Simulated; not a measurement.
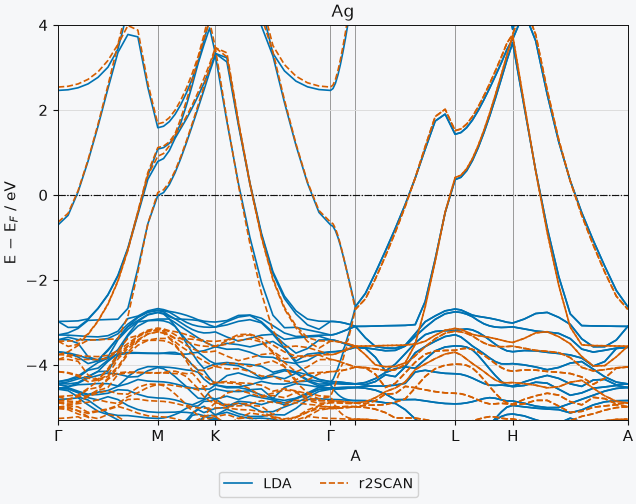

Band structures of Ag, space group P6_3/mmc (No. 194), 4 atoms in the cell (a = 2.886 Å, c = 10.000 Å (hexagonal axes)), by two methods on the same cell. Each is counted from its own Fermi level.

How do the methods compare?

Answer. Both give a metal. Levels within 1 eV of the Fermi level differ by 0.05 eV on average and by 0.12 eV at most (at M). Filled levels 1 to 5 eV under it lie 0.43 eV higher on average in LDA than in r2SCAN.

Settings. LDA: all-electron LAPW, no spin polarisation, no spin-orbit coupling, 11×11×3 k mesh, Fermi-Dirac smearing of 0.05 eV. r2SCAN: all-electron LAPW, no spin polarisation, no spin-orbit coupling, 11×11×3 k mesh, Fermi-Dirac smearing of 0.05 eV.

The cell is at −3 GPa in r2SCAN and −11 GPa in LDA. This isn't the form of Ag at room conditions, which is fcc.

Wall times with 4 atoms in the input: LDA band structure, 24 s; r2SCAN band structure, 27 s. They ran on 2 threads of Arm Neoverse V2. Each time covers all that its run computed. The hosts were shared, so the times are rough. The program was a development build.
